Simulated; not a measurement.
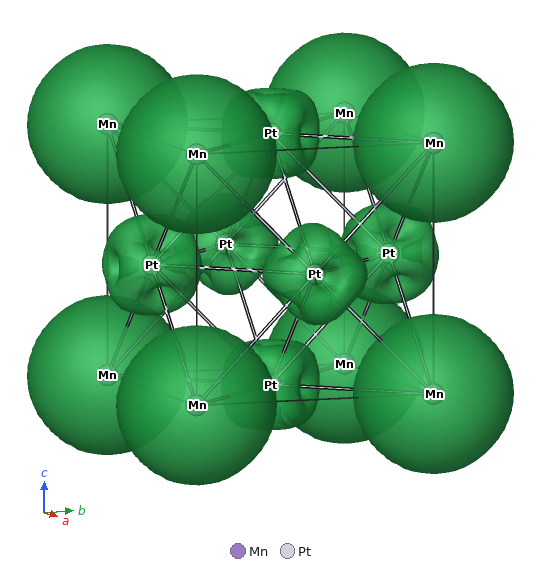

MnPt3. Isosurfaces of the magnetisation density (up minus down) at +0.04 (green) and −0.04 e/Å³ (red), seen slightly off an axis. Sticks mark near contacts.

Space group Pm-3m; started from the MnPt3 prototype; changed on purpose from its base cell (volume × 1.040); computed pressure about −8 GPa in this cell; spin-polarised.

All numbers below come from DFT r2SCAN, scalar-relativistic, plane waves, PAW.

Where is the spin, and how is it ordered?

The largest spin moments sit on Mn: +4.1 μB in one cell of 4 atoms, with smaller moments on other sites: Pt (up to +0.14 μB): parallel main moments, as the calculation's own cell holds one site of this kind. The cell of the calculation (4 atoms) carries 4.5 μB of net spin moment. Only one sign reaches the isovalue.

The r2SCAN single point behind this (4 atoms in its input) took 12 s of wall time on 4 threads of Arm Neoverse V2, with a peak memory of 0.63 GiB. The host was shared with other jobs. The program was a development build.
